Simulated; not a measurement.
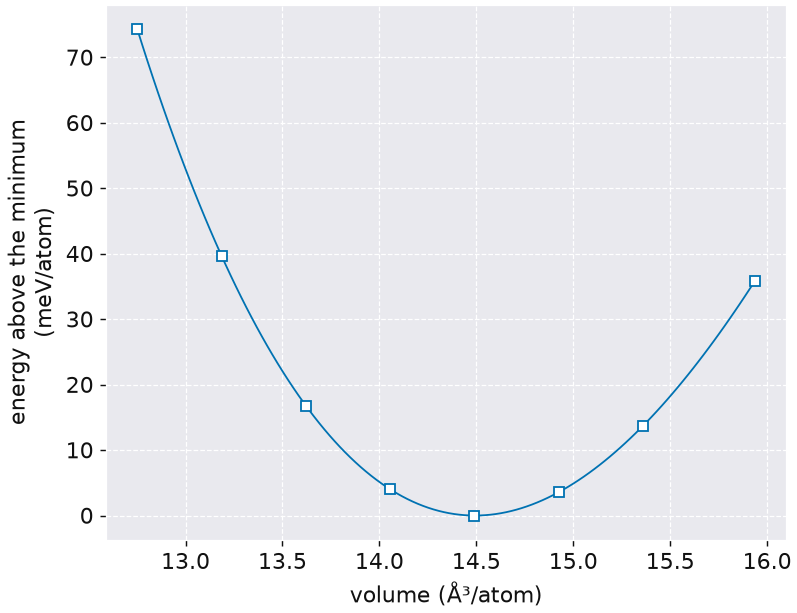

The plot gives the computed energy above the minimum against volume for BeS, space group F-43m (No. 216).

Structure:
```
CELL_PARAMETERS angstrom
0.00000 2.43792 2.43792
2.43792 0.00000 2.43792
2.43792 2.43792 0.00000
ATOMIC_POSITIONS crystal
Be 0.00000 0.00000 0.00000
S 0.25000 0.25000 0.25000
```

Method: third-order Birch-Murnaghan fit to density functional energies at scaled volumes of the given relaxed cell, shape and atoms relaxed at each volume (as far as symmetry leaves them free); energies count from the fitted minimum; plane waves with PAW datasets, Γ-centred k mesh. Level: PBE, no spin polarisation.

- wave cutoff: 420 eV
- k mesh: 8×8×8
- occupations: Gaussian
- smearing width: 0.02 eV

From this curve and the settings, what does the calculation give for the pressure and gap on the k mesh at the same points?

The pressure falls from 15.14 GPa at volume 12.751 Å³/atom to −7.38 GPa at 15.939 Å³/atom, and changes sign near 14.49 Å³/atom. The gap on the k mesh stays open and runs from 2.828 eV at volume 12.751 Å³/atom to 3.330 eV at 15.939 Å³/atom.

```tsv
volume (Å³/atom)	pressure (GPa)	gap on the k mesh (eV)
12.751	15.14	2.828
13.186	10.50	2.919
13.620	6.49	3.002
14.055	3.02	3.077
14.490	0.02	3.145
14.924	-2.58	3.207
15.359	-4.83	3.263
15.939	-7.38	3.330
```

Wall times with 2 atoms in the input, where recorded: PBE single point (7 runs), 0.74 to 0.94 s each; PBE cell relaxation, 3.4 s. They ran on one thread of Intel Xeon Platinum 8488C (Sapphire Rapids). Launch command: `dft run input.yaml --threads 1 --pin off --max-ram 2560MiB --backend cpu --events-out ev --progress --plain --runs-dir out`. This isn't a like-for-like benchmark. The hosts were shared with other jobs. The program was a development build.
